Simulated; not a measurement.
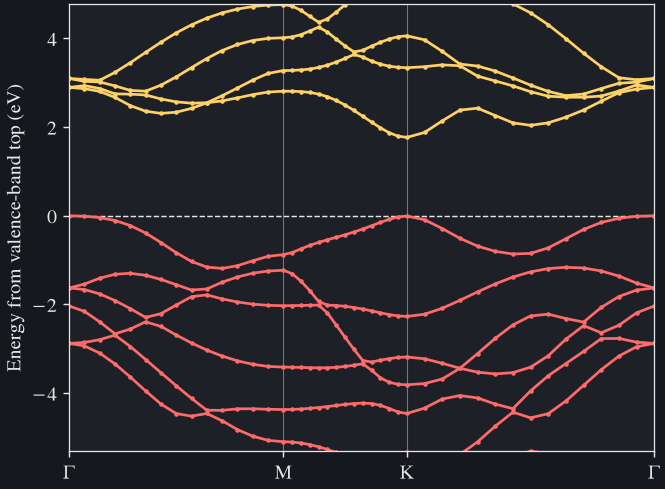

Band structure. Energies are counted from the top of the valence band.

System: a single 1H layer of WS$_{2}$, 3 atoms in the cell.

```cif
data_structure
_symmetry_space_group_name_H-M 'P 1'
_symmetry_Int_Tables_number 1
_cell_length_a 3.1835
_cell_length_b 3.1835
_cell_length_c 16.9506
_cell_angle_alpha 90.000
_cell_angle_beta 90.000
_cell_angle_gamma 120.000
_cell_volume 148.77
loop_
_atom_site_label
_atom_site_type_symbol
_atom_site_fract_x
_atom_site_fract_y
_atom_site_fract_z
_atom_site_occupancy
W1 W 0.00000 0.00000 0.00000 1
S1 S 0.33333 0.66667 0.09200 1
S2 S 0.33333 0.66667 0.90800 1
```

Method: LDA, built-in PAW, no spin polarisation, no spin-orbit coupling, 10×10×2 k mesh, 420 eV cutoff.

Q: What does the band structure say about the gap?

A: A semiconductor. The gap along this path is 1.77 eV, from the valence-band top at Γ to the conduction-band bottom at K; the smallest direct gap, at K, is only slightly larger at 1.77 eV. At K the top valence band lies only 0.01 eV lower.

Q: How much do the top valence band and the lowest conduction band disperse along the path?

A: The top valence band spans 1.2 eV and the lowest conduction band 1.1 eV.

Spin-orbit coupling is left out, which matters for W. The PAW data sets were made with another functional. The measured monolayer has a direct gap at K; the cell width and spin-orbit coupling decide how near Γ comes to the top. LDA, GGA and most meta-GGA functionals understate gaps.

Timing: the LDA band structure behind this (3 atoms in its input) took 16 s (wall time) on 2 threads of Arm Neoverse V2, with a peak memory of 0.48 GiB. The command was `dft run input.yaml --threads 2 --pin off --max-ram 5632MiB --backend cpu --events-out ev --progress --plain --runs-dir out`. The host was shared, and the program was a development build.
